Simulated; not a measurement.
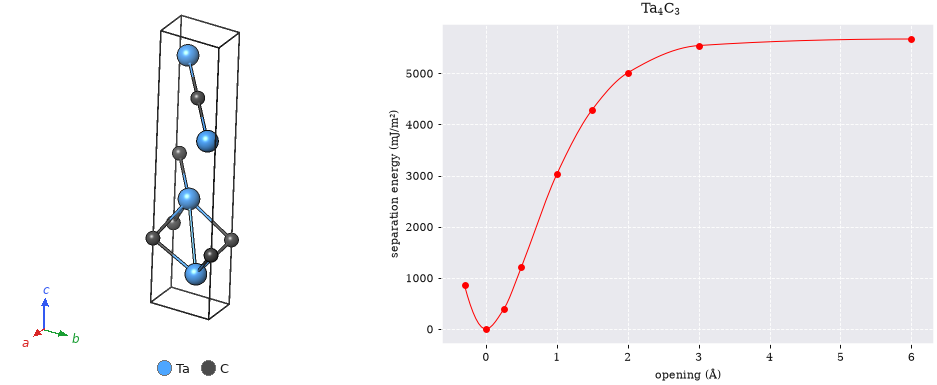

The figure shows the separation energy against opening for Ta₄C₃, space group R3m (No. 160). The cell is drawn beside the plot.

Starting cell:
```yaml
crystal:
  lattice:
    - [-3.11780, 0.00000, 0.00000]
    - [-1.55890, -2.70009, 0.00000]
    - [1.55890, 0.90003, 10.21859]
  atoms:
    - { symbol: Ta, position: [0.37344, 0.37344, 0.36898] }
    - { symbol: Ta, position: [0.62448, 0.62448, 0.12210] }
    - { symbol: Ta, position: [0.20977, 0.20977, 0.87797] }
    - { symbol: Ta, position: [0.79443, 0.79443, 0.63194] }
    - { symbol: C, position: [0.50237, 0.50237, 0.75576] }
    - { symbol: C, position: [0.99575, 0.99575, 0.23590] }
    - { symbol: C, position: [0.08475, 0.08475, 0.50291] }
```

Computed with an electronic-structure code: rigid opening of a crystal across a plane by lengthening cell vector c along the normal, one cut a cell, unrelaxed, by plane-wave density functional theory with PAW datasets, free energies less that of the undisturbed cell; scalar-relativistic. Level: r2SCAN, no spin polarisation.

- wave cutoff: 500 eV
- k mesh: 14×14×4
- occupations: Gaussian
- smearing width: 0.15 eV
- k shift: (0, 0, 0) (mesh steps)
- start: relaxed
- height of the cut: 0 (fraction of cell vector c)

From this curve and the settings, what does the calculation give for the traction at the same points?

The traction goes from −63 GPa at opening −0.30 Å to 0 GPa at 6.00 Å, not monotonically, with a high of 37 GPa at 0.50 Å.

| opening (Å) | traction (GPa) |
| --- | --- |
| −0.30 | −63 |
| 0.00 | 0 |
| 0.25 | 27 |
| 0.50 | 37 |
| 1.00 | 32 |
| 1.50 | 19 |
| 2.00 | 10 |
| 3.00 | 2 |
| 6.00 | 0 |

Timing: 9 of the runs behind this (r2SCAN single point; inputs of 7 atoms) took 27 to 56 s of wall time each (median 36 s), on 2 threads of Intel Xeon 6975P-C (Granite Rapids). Launch command: `dft run input.yaml --threads 2 --pin off --max-ram 5120MiB --backend cpu --events-out ev --progress --plain --runs-dir out`. The hosts were shared, and the program was a development build.
